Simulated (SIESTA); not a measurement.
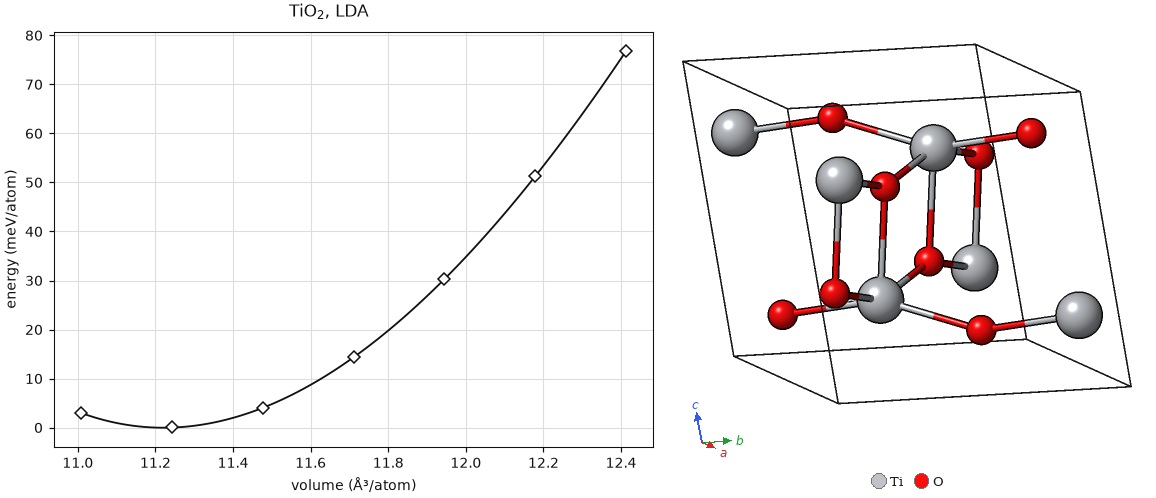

The figure shows the energy against volume for TiO₂, space group C2/c (No. 15). The conventional cell is drawn beside the plot.

Starting cell:
```yaml
crystal:
  lattice:
    - [2.70603, -2.70666, 0.00000]
    - [2.70603, 2.70666, 0.00000]
    - [-2.63353, 0.00000, 4.79664]
  atoms:
    - { symbol: Ti, position: [0.86589, 0.13411, 0.75000] }
    - { symbol: Ti, position: [0.13411, 0.86589, 0.25000] }
    - { symbol: O, position: [0.08876, 0.33122, 0.16715] }
    - { symbol: O, position: [0.91124, 0.66878, 0.83285] }
    - { symbol: O, position: [0.66878, 0.91124, 0.33285] }
    - { symbol: O, position: [0.33122, 0.08876, 0.66715] }
```

Method: DFT in numerical atomic orbitals with pseudopotentials, no spin polarisation; energies at scaled volumes of the given cell, shape and fractions fixed, counted from the fit's minimum, third-order Birch-Murnaghan fit (SIESTA 5.4.2). Level: LDA.

- k mesh: 6×6×4
- occupations: Fermi–Dirac
- smearing width: 0.05 eV
- potentials: PseudoDojo 0.4 standard, converted to PSML, two zetas on semicore shells
- program settings: basis DZP, mesh cutoff 800 Ry

This calculation gives: equilibrium volume 11.22 Å³/atom and bulk modulus 232 GPa.

Now the level changes from LDA to PBEsol. What happens?

The equilibrium volume rises from 11.22 to 11.49 Å³/atom (+2.4 %) and the bulk modulus falls from 232 to 217 GPa (−6.5 %).

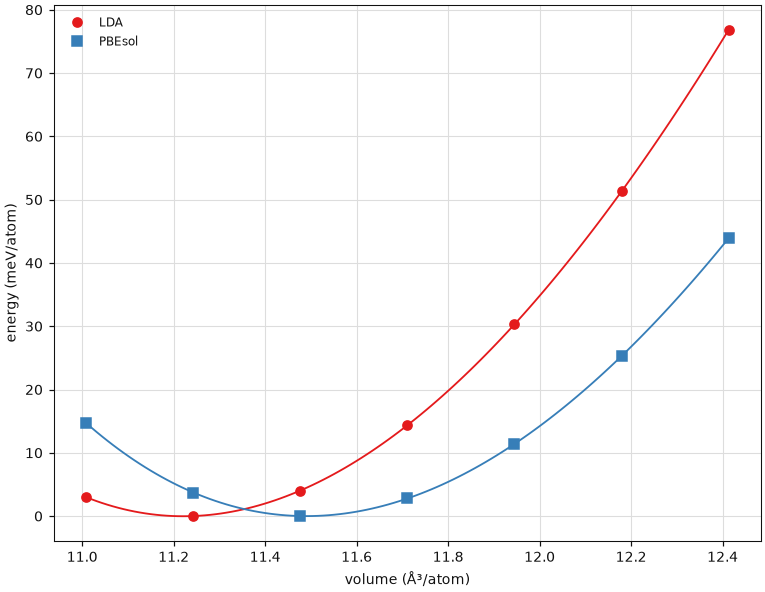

The two results together.

For both, limits of the calculation: mulliken charges of long orbitals; the atomic fractions, and in a volume scan the shape, are frozen while scaling, which makes layered, chain and framework solids too stiff.

V0 and the bulk modulus come from third-order Birch–Murnaghan fits.

Wall-clock times with 6 atoms in the input: LDA single point (7 runs), 4.5 to 5.5 min each; PBEsol single point (7 runs), 4.8 to 6 min each; LDA equation of state, 36 min; PBEsol equation of state, 38 min. They ran on one thread of Intel Xeon at 2.5 GHz (Skylake/Cascade Lake). The times give a sense of scale, and aren't a controlled comparison. The hosts were shared with other jobs, which can slow a run.
